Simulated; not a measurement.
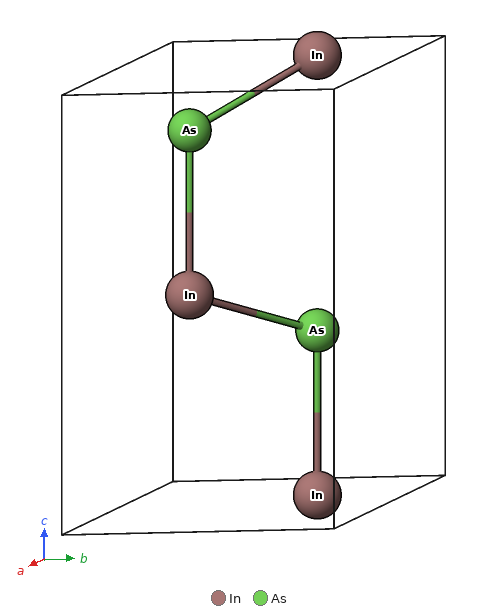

Shown here is a ball-and-stick view of the crystal, taken slightly off an axis. One conventional unit cell is framed, with atoms on its boundary repeated.

Edges and angles: a = 4.311 Å, b = 4.311 Å, c = 7.089 Å, α = 90.00°, β = 90.00°, γ = 120.00°.

Q: Find the formula by counting the atoms in the cell.

A: InAs. The cell holds 2 In, 2 As, counting shared atoms by their share.

Q: Name the space group.

A: P6_3mc (No. 186), with In on 2b and As on 2b.

Q: Which known structure type is this?

A: Wurtzite.

Source of the structure: a structure listed in the Materials Project. Earlier steps of the study may have refined or changed the cell and positions. The program was used for an electronic-structure calculation on it.

Run time: the r2SCAN single point behind this (4 atoms in its input) took 13 s (wall time) on one thread of Intel Xeon Platinum 8375C (Ice Lake), with a peak memory of 0.64 GiB. The host was shared with other jobs. The program was a development build.
